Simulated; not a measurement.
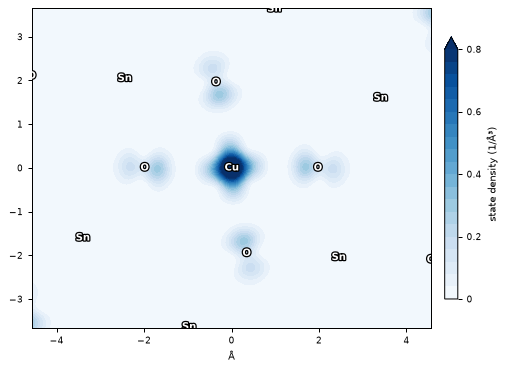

The picture shows: Cu on a tin site in SnO2 (48-site supercell, relaxed). Density of the Kohn–Sham states between −0.25 and +0.25 eV from the Fermi level, scaled to one electron: a map on a plane through the defect site (centre) and two of its neighbours; periodic copies of the defect may show near the edges.

Host space group Imma; k mesh 1×2×2, Gaussian smearing of 0.05 eV; spin-polarised. The host cell comes from a database of computed structures, not from a measurement. Periodic copies of the defect are only 6.8 Å apart, so its states may overlap. The defect started at one place with small seeded moments; other sites and spin states weren't tried.

Computed with an electronic-structure code, DFT PBE, scalar-relativistic, plane waves, PAW.

In a PAW calculation such maps are meaningful between the atoms, not at the nuclei.

Describe this state.

The summed density of these states is localised: about 75 % of it stands above the even share that like atoms far from the site hold, and about 75 % lies on the seven atoms within 2.2 Å of the site, out of 48. The largest shares are on the Cu atom at the site (25 %) and four O atoms 2.0 Å from the site (45 % together). Shares are sums over atomic cells sized by the Bader volumes. Projected on a minimal set of atomic orbitals, a measure other than the cells, its character is O 2p (75 %) and Cu 3d (20 %). The window holds 2.5 one-electron states a cell. The perfect supercell's gap on this k mesh is 0.6 eV (semilocal functionals narrow gaps, and a coarse mesh can miss the band edges).

Timing: 4 timed runs behind this (inputs of 48 atoms) took 14 s to 3.8 min of wall time each, on 4 threads of Arm Neoverse V2. Launch command: `dft run input.yaml --threads 4 --pin off --max-ram 10240MiB --backend cpu --events-out ev --progress --plain --runs-dir out`. The machines were shared, and the program was a development build.
